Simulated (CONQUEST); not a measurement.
**Energy of InAs along an even scaling of the cell**

System: InAs (F-43m, 4 atoms in the cell).
Method: Kohn-Sham DFT of a periodic cell, PBEsol, PseudoDojo NC PBEsol, no spin polarisation (CONQUEST 1.3).

The 7 runs differ only in the geometry, by an even scaling of the cell at fixed fractional positions. The structure derives from an entry of the Crystallography Open Database.

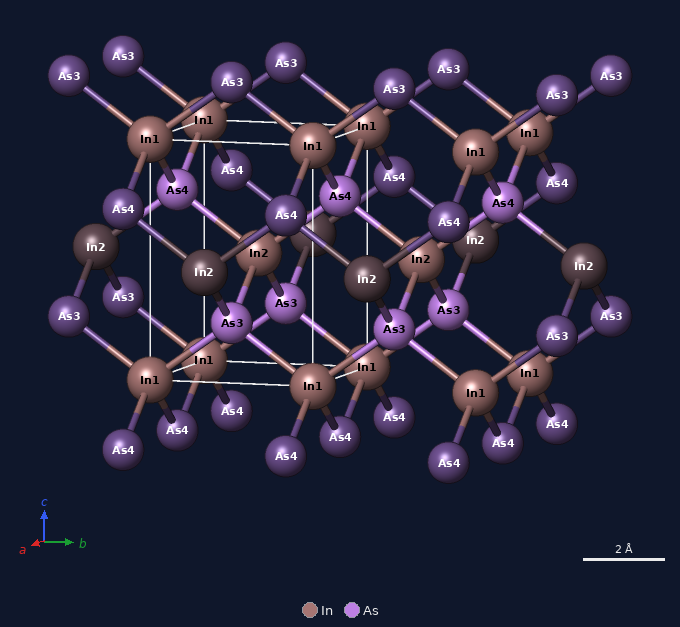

Figure 1. The structure of run 4 (ball-and-stick view of the cell of the calculation, repeated 1 × 2 × 1, seen slightly off an axis; neighbours outside the cell are drawn fainter; atoms are numbered from 1 in the order of the input).

### Input of run 4
```
IO.Title InAs
IO.Coordinates coords.dat
IO.FractionalAtomicCoords T
IO.Iprint 2
IO.Iprint_init 1
General.NumberOfSpecies 2
General.PseudopotentialType hamann
AtomMove.TypeOfRun static
AtomMove.FullStress T
Grid.PointsAlongX 40
Grid.PointsAlongY 40
Grid.PointsAlongZ 60
DM.SolutionMethod diagon
Diag.MPMesh T
Diag.GammaCentred T
Diag.MPMeshX 6
Diag.MPMeshY 6
Diag.MPMeshZ 5
Diag.kT 0.00183747
minE.SCTolerance 1e-6
SC.MaxIters 100
IO.AtomChargeOutput T
%block ChemicalSpeciesLabel
1 114.820 In
2 74.920 As
%endblock
```

Command:
```bash
Conquest
```

Lattice vectors (Å) and fractional positions of run 4:
```
   4.268097    0.000000    0.000000
   0.000000    4.268097    0.000000
   0.000000    0.000000    6.036000
In  0.000000  0.000000  0.000000
In  0.500000  0.500000  0.500000
As  0.000000  0.500000  0.250000
As  0.500000  0.000000  0.750000
```

Run 5 has the same physical settings and fractional positions; its lattice vectors (Å) are:
```
   4.296363    0.000000    0.000000
   0.000000    4.296363    0.000000
   0.000000    0.000000    6.075975
```

### Results, with one run withheld

```tsv
run	volume per atom (Å³)	free energy per atom, from the lowest run given (meV)	pressure (GPa)	gap on the mesh (eV)
1	25.840	50.14	6.80	0.11
2	26.389	30.04	4.98	0.00
3	26.939	15.53	3.49	0.00
4	27.489	6.02	2.05	0.00
5	28.039	?	?	?
6	28.588	0.00	−0.31	0.00
7	29.138	2.76	−1.31	0.00
```

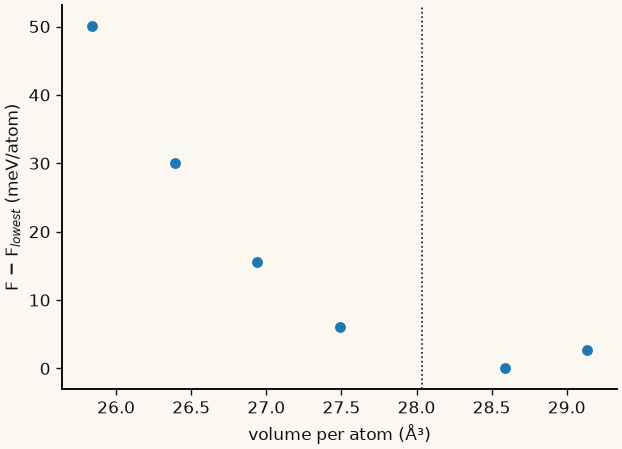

Figure 2. Free energy per atom of the runs given; the dotted line marks run 5.

What should run 5 give?

A cubic polynomial in V^(−2/3) (the Birch–Murnaghan form), fitted to the 6 runs given, misses them by at most 0.03 meV per atom. With x = V^(−2/3) − 0.11014 Å⁻², it reads F = 7.8387 + 5612.5 x + 9.9713e+05 x² + 1.4922e+06 x³ (meV per atom). At run 5 it gives 0.98 meV per atom, and the run itself gives 1.00. The slope of the fit gives a pressure −dF/dV of 0.85 GPa there, and the run prints 0.88 GPa. The fit has its minimum at 28.448 Å³ per atom, where V d²F/dV² gives 56.7 GPa: the bulk modulus at this level, since symmetry fixes the shape and the positions. The gap on the mesh lies between 0.00 eV (run 2) and 0.11 eV (run 1); run 5 has 0.00 eV. These are gaps of this functional on this mesh, which can miss the band edges; they aren't the measured gap.

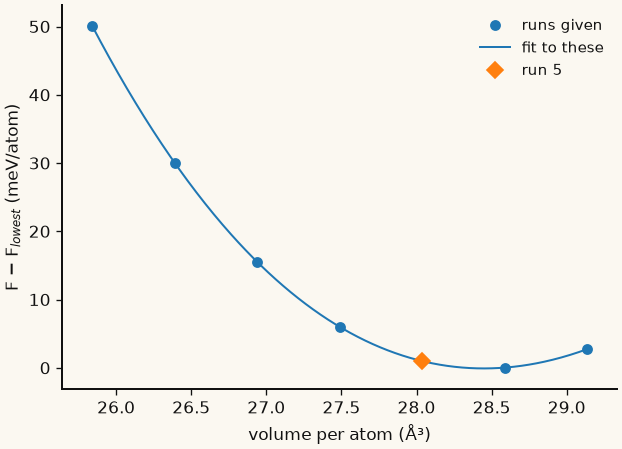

Figure 3. The fit and the withheld run.

### Some lines of the output (run 5)
```
[...]
          DFT Total Energy                 :      -344.424674544855804 Ha
          Free Energy (E-TS)               :      -344.448686071728275 Ha
          DFT Total Energy                 :      -344.447111910019999 Ha
          Free Energy (E-TS)               :      -344.447755849286239 Ha
          DFT Total Energy                 :      -344.447572428966168 Ha
          Free Energy (E-TS)               :      -344.447654439581470 Ha
          DFT Total Energy                 :      -344.447599976542563 Ha
          Free Energy (E-TS)               :      -344.447652787191487 Ha
          DFT Total Energy                 :      -344.447601080454604 Ha
          Free Energy (E-TS)               :      -344.447652858894173 Ha
          DFT Total Energy                 :      -344.447601204247178 Ha
      | Free Energy as E-TS      =      -344.447652858894173 Ha
      |* DFT total energy        =      -344.447601204247178 Ha
    force: Average pressure:      0.87787228 GPa
```

Notes: With a small basis of atomic orbitals these values can differ much from converged plane-wave results.

Run times: 7 timed runs behind this (PBEsol equation of state) took 86 s to 1.7 min of wall time each (median 90 s), on one thread of Intel Xeon Platinum 8259CL (Skylake/Cascade Lake). The hosts were shared with other jobs, which can slow a run.
